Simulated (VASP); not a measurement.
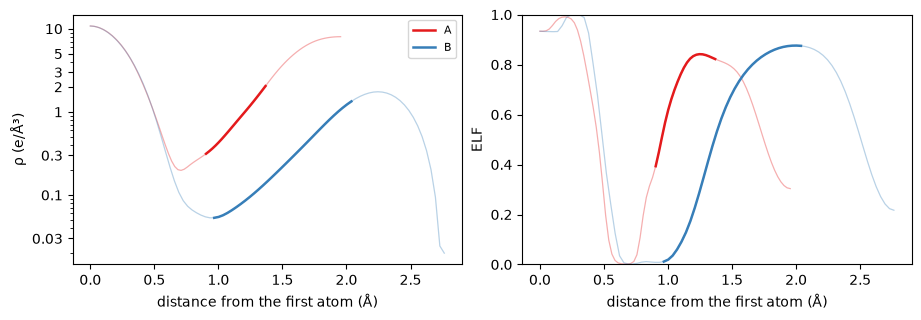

Figure. Li₃ClO. Valence electron density and ELF along straight lines between neighbouring atoms. Thin, pale parts lie inside the atomic spheres.

Space group Pm-3m; a cell that goes back to a database of computed crystals (as listed there, or changed since), not necessarily the ambient phase.

These are results of Kohn-Sham DFT of a periodic cell, PBE, VASP PAW PBE potentials, recommended in VASP, not measurements.

In a PAW calculation such maps are meaningful between the atoms, not at the nuclei.

```
Li Cl O
1.0
     3.90834    0.00000    0.00000
     0.00000    3.90834    0.00000
     0.00000    0.00000    3.90834
Li Cl O
3 1 1
Direct
  0.00000 0.50000 0.50000
  0.50000 0.00000 0.50000
  0.50000 0.50000 0.00000
  0.00000 0.00000 0.00000
  0.50000 0.50000 0.50000
```

> Which curve belongs to which contact (Li–Cl and Li–O)? The first atom named is at distance zero.

Curve A: Li–O (1.95 Å): the density is about 0.39 e/Å³ at the midpoint; the ELF peaks at about 0.85 in the valence shell of O, 0.7 Å from its nucleus, and falls to about 0 next to Li; a largely ionic contact. Curve B: Li–Cl (2.76 Å): the density is about 0.15 e/Å³ at the midpoint; the ELF peaks at about 0.90 in the valence shell of Cl, 0.8 Å from its nucleus, and falls to about 0 next to Li (a largely ionic contact).

Run time: the PBE single point behind this (5 atoms in its input) took 21 s (wall time) on one MPI rank of AMD EPYC 9R45 (Zen 5). Command: `mpirun -np 1 vasp_std > vasp.out`. The host was shared, so the time is rough.
